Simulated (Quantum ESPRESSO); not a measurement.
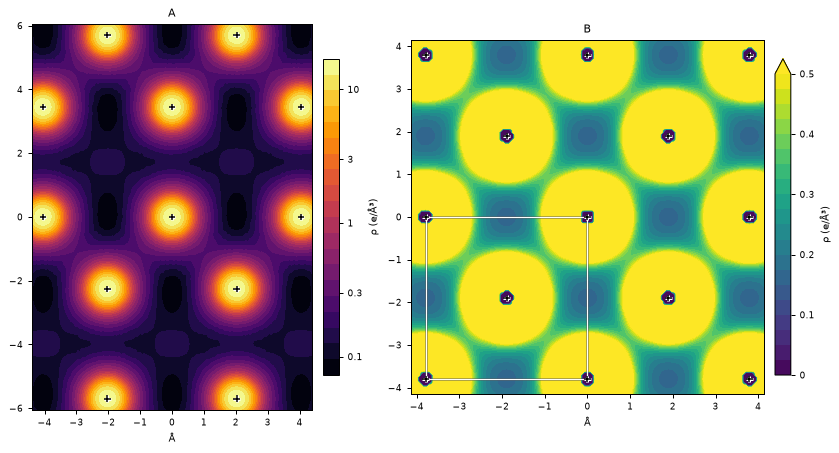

The valence electron density of 2 systems, each on a plane through atoms (crosses mark nuclei in the plane).

The calculation used Kohn-Sham DFT of a periodic cell, PBEsol, GBRV 1.5 PBEsol in Quantum ESPRESSO 7.5.

System 1: Rh, the (010) plane of the conventional cell. Space group Fm-3m; computed pressure about −3 GPa in this cell.

```yaml
crystal:
  lattice:
    - [3.79570, 0.00000, 0.00000]
    - [0.00000, 3.79570, 0.00000]
    - [0.00000, 0.00000, 3.79570]
  atoms:
    - { symbol: Rh, position: [0.00000, 0.00000, 0.00000] }
    - { symbol: Rh, position: [0.50000, 0.50000, 0.00000] }
    - { symbol: Rh, position: [0.50000, 0.00000, 0.50000] }
    - { symbol: Rh, position: [0.00000, 0.50000, 0.50000] }
```

System 2: Sb, the (110) plane of the conventional cell. Space group I4/mcm; a cell that goes back to a database of computed crystals (as listed there, or changed since), not necessarily the ambient phase.

```xyz
8
Lattice="8.0600 0.0000 0.0000 0.0000 8.0600 0.0000 0.0000 0.0000 4.0510" Properties=species:S:1:pos:R:3 pbc="T T T"
Sb    5.2492    1.2192    0.0000
Sb    1.2192    5.2492    2.0255
Sb    2.8109    1.2192    2.0255
Sb    6.8409    5.2492    0.0000
Sb    2.8109    6.8409    0.0000
Sb    6.8409    2.8109    2.0255
Sb    1.2192    2.8109    0.0000
Sb    5.2492    6.8409    2.0255
```

### Match each panel to its system.

Panel A is system 2, Sb: the plane holds Sb. Sb–Sb (3.03 Å): the density is about 0.28 e/Å³ at the midpoint. Panel B is system 1, Rh: the plane holds Rh. Rh–Rh (2.68 Å): ρ is about 0.37 e/Å³ halfway.

Time and hardware: of two timed runs behind this (PBEsol single point), the shorter needed 5.5 s of wall time and the longer 1.8 min, on 2 MPI ranks of Arm Neoverse V1 or Arm Neoverse V2. The hosts were shared with other jobs.
